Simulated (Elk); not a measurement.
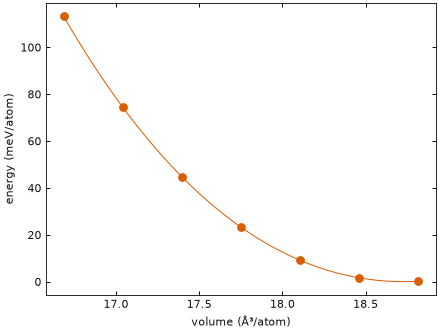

Energy against volume for MoS₂, space group R-3m (No. 166).

A third-order Birch–Murnaghan fit gives V0 = 18.73 Å³/atom, B0 = 132 GPa and B′ = 4.4. The energy falls from 113 meV/atom at volume 16.685 Å³/atom to 0 meV/atom at 18.815 Å³/atom.

Method: all-electron LAPW DFT, no spin polarisation; energies at scaled volumes of the given cell, shape and fractions fixed, counted from the fit's minimum, third-order Birch-Murnaghan fit (Elk 11.2.3 (patched build)). Level: PBE.

```json
{"setting": "k mesh", "value": "10×10×10"}
{"setting": "occupations", "value": "Fermi–Dirac"}
{"setting": "smearing width", "value": "0.05 eV"}
{"setting": "potentials", "value": "APW+lo converged"}
{"setting": "program settings", "value": "rgkmax 10"}
```

Cell as given: a = 6.383 Å, b = 6.383 Å, c = 6.383 Å, α = 28.76°, β = 28.76°, γ = 28.76°; 3 atoms.

Caveats: the atomic fractions, and in a volume scan the shape, are frozen while scaling, which makes layered, chain and framework solids too stiff.

Cost: the PBE equation of state behind this (3 atoms in its input) took 27 min of wall time on 4 threads of Intel Xeon Platinum 8375C (Ice Lake). Command: `OMP_NUM_THREADS=4 elk`. The host was shared with other jobs, which can slow a run.
